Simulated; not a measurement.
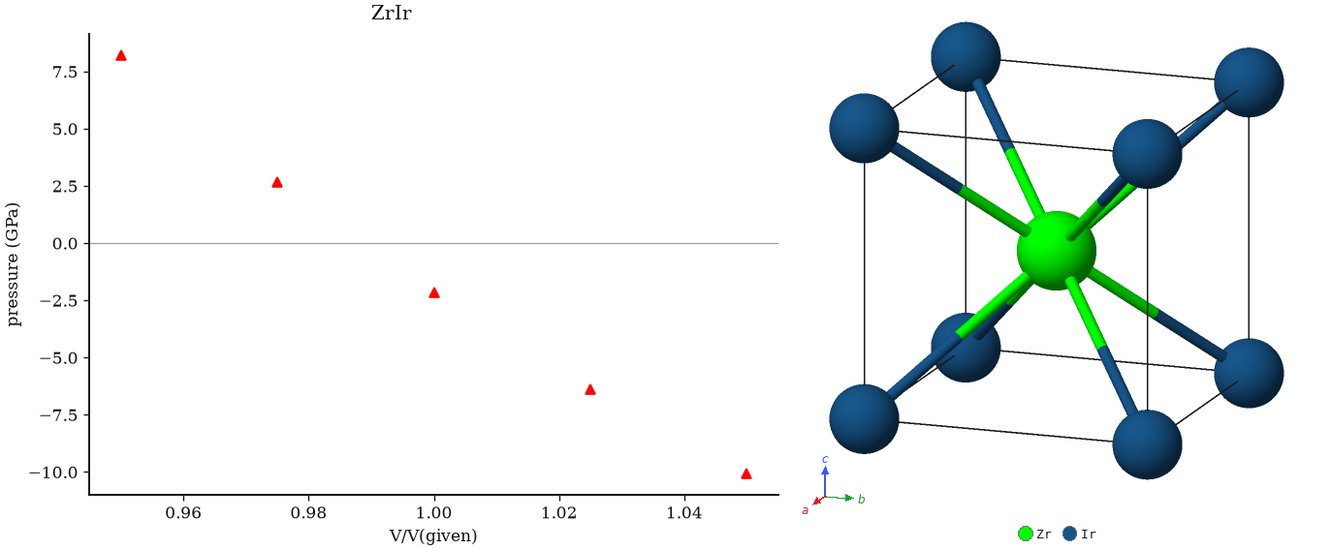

Plotted: pressure against V/V(given) for ZrIr, space group Pm-3m (No. 221). The conventional cell is drawn beside the plot.

Cell as given: a = 3.318 Å, b = 3.318 Å, c = 3.318 Å, α = 90.00°, β = 90.00°, γ = 90.00°; 2 atoms.

Method: periodic Kohn-Sham DFT of a crystal at fixed atoms, scaled to the stated factor times the given cell; pressure positive in compression. Level: PBE.

method frozen-core PAW; relativity scalar; k mesh 10×10×10; occupations Fermi–Dirac; smearing width 0.05 eV; wave cutoff 420 eV; PAW set soft_2.

V(given) is 18.26 Å³/atom.

**How does the pressure vary with V/V(given)?**

It falls from 8.2 GPa at V/V(given) 0.950 to −10.1 GPa at 1.050, and changes sign near 0.989.

**What does the calculation give for the volume at zero pressure from a fit of the pressures?**

18.1 Å³/atom.

Caveats: no spin-orbit coupling on heavy atoms.

The computed values:

| V/V(given) | pressure (GPa) |
| --- | --- |
| 0.950 | 8.2 |
| 0.975 | 2.7 |
| 1.000 | −2.2 |
| 1.025 | −6.4 |
| 1.050 | −10.1 |

Timing: 5 timed runs behind this (inputs of 2 atoms) took 4 to 15 s of wall time each (median 4.4 s), on one thread (processor not recorded). The program was a development build.
